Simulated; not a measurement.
System: SnO, space group P4/nmm (No. 129).

Structure:
```yaml
crystal:
  lattice:
    - [3.80538, 0.00000, 0.00000]
    - [0.00000, 3.80538, 0.00000]
    - [0.00000, 0.00000, 4.75319]
  atoms:
    - { symbol: Sn, position: [0.00000, 0.50000, 0.24240] }
    - { symbol: Sn, position: [0.50000, 0.00000, 0.75760] }
    - { symbol: O, position: [0.00000, 0.00000, 0.00000] }
    - { symbol: O, position: [0.50000, 0.50000, 0.00000] }
```

Displacement pattern for amplitude 1 (x, y, z for each atom, in the order of the cell):
```csv
atom,x,y,z
Sn1,0.00,0.00,0.00
Sn2,0.00,0.00,0.00
O3,0.00,0.00,1.00
O4,0.00,0.00,-1.00
```

Method: a normal mode of the cell frozen into a crystal at growing amplitude, by plane-wave density functional theory with PAW datasets, free energies less that of the undisturbed cell; scalar-relativistic. Level: PBEsol, no spin polarisation.

wave cutoff 420 eV; k mesh 12×12×10; occupations Gaussian; smearing width 0.15 eV; k shift (0, 0, 0) (mesh steps); start relaxed.

The points at mode amplitude −0.09, −0.03, 0.06 and 0.12 follow from computed ones by symmetry.

Predict the energy change and force along the mode against mode amplitude. The mode amplitude takes the values −0.120, −0.090, −0.060, −0.030, 0.000, 0.015, 0.030, 0.045, 0.060, 0.075, 0.090, 0.105, 0.120 Å.

The energy rises on both sides of the starting structure, which is therefore the lowest of these points. The energy change is 101.3 meV/cell at mode amplitude −0.120 Å and 101.3 meV/cell at 0.120 Å; the lowest computed point is at mode amplitude 0.000 Å (0.0 meV/cell). The force along the mode falls from 1.69 eV/Å at mode amplitude −0.120 Å to −1.69 eV/Å at 0.120 Å, and changes sign near 0.000 Å. The harmonic force constant k (E = k x²/2 near the start) is 14 eV/Å².

```tsv
mode amplitude, largest move (Å)	energy change (meV/cell)	force along the mode (eV/Å)
-0.120	101.3	1.69
-0.090	56.9	1.27
-0.060	25.3	0.84
-0.030	6.3	0.42
0.000	0.0	0.00
0.015	1.6	-0.21
0.030	6.3	-0.42
0.045	14.2	-0.63
0.060	25.3	-0.84
0.075	39.5	-1.05
0.090	56.9	-1.27
0.105	77.5	-1.48
0.120	101.3	-1.69
```

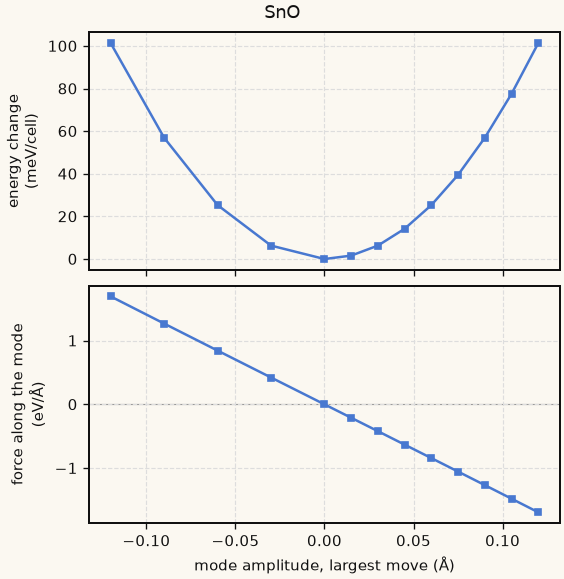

Cost: 9 of the runs behind this (PBEsol single point; inputs of 4 atoms) needed 4.5 to 7.9 s of wall time each (median 6.1 s), on 2 threads of Intel Xeon 6975P-C (Granite Rapids). Launch command: `dft run input.yaml --threads 2 --pin off --max-ram 5120MiB --backend cpu --events-out ev --progress --plain --runs-dir out`. The hosts were shared, and the program was a development build.
